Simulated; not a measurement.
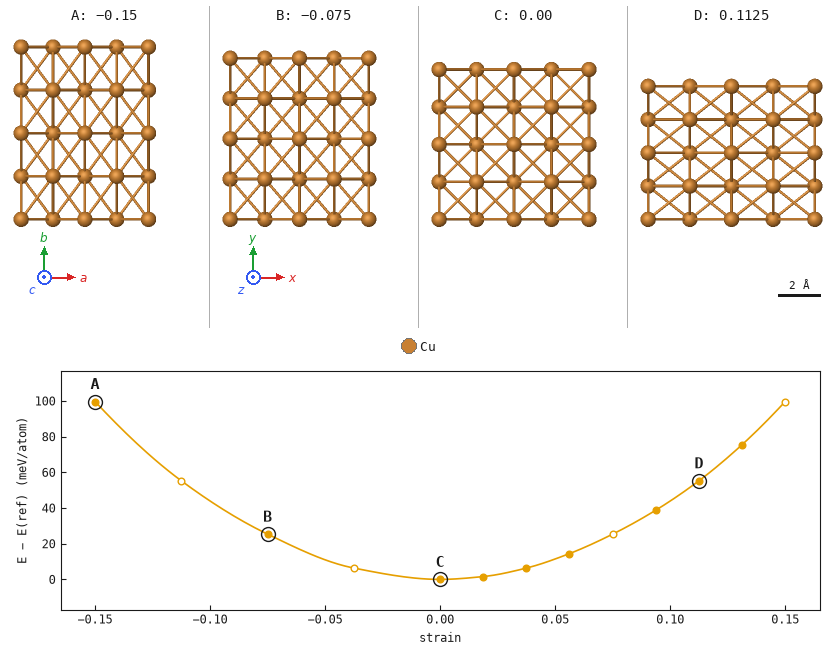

A crystal of Cu (Fm-3m): the cell is strained along x and oppositely along y, with the atoms kept at their fractional coordinates. x, y and z are the Cartesian axes of the input. The lettered frames are marked on the plot. Hollow markers are points alike by symmetry, not computed again. Style: ball-and-stick. Shown: the conventional cell (4 times the calculation's cell), repeated 2 × 2 × 2 with one cell outlined, along the c axis. Lengths and directions refer to the drawn axes.

The calculation used an electronic-structure code, DFT PBE, scalar-relativistic, plane waves, PAW. Set-up: plane-wave cutoff 420 eV; k-point mesh 22 × 22 × 22; occupations gaussian; smearing width 0.15 eV; no spin polarisation. Energies (free energies at the smearing named) are counted from the cell as listed in its source, which wasn't relaxed.

Read off the main features of the energy profile.

The lowest computed point lies at the strain 0.00 (0.0 meV/atom). At the ends of the scan the energy is 99.7 meV/atom (−0.15) and 99.7 meV/atom (0.15). The unrelaxed reference is under a pressure of 1.8 GPa. The distortion takes the space group from Fm-3m to Fmmm. At the strain −0.15 the cell of the drawing goes a 3.615 → 3.073 Å, b 3.615 → 4.157 Å.

Cost: 9 of the runs behind this (PBE single point) took 4 to 23 s of wall time each (median 20 s), on one thread of Intel Xeon Platinum 8259CL (Skylake/Cascade Lake). Launch command: `dft run input.yaml --threads 1 --pin off --max-ram 2560MiB --backend cpu --events-out ev --progress --plain --runs-dir out`. The hosts were shared with other jobs. The program was a development build.
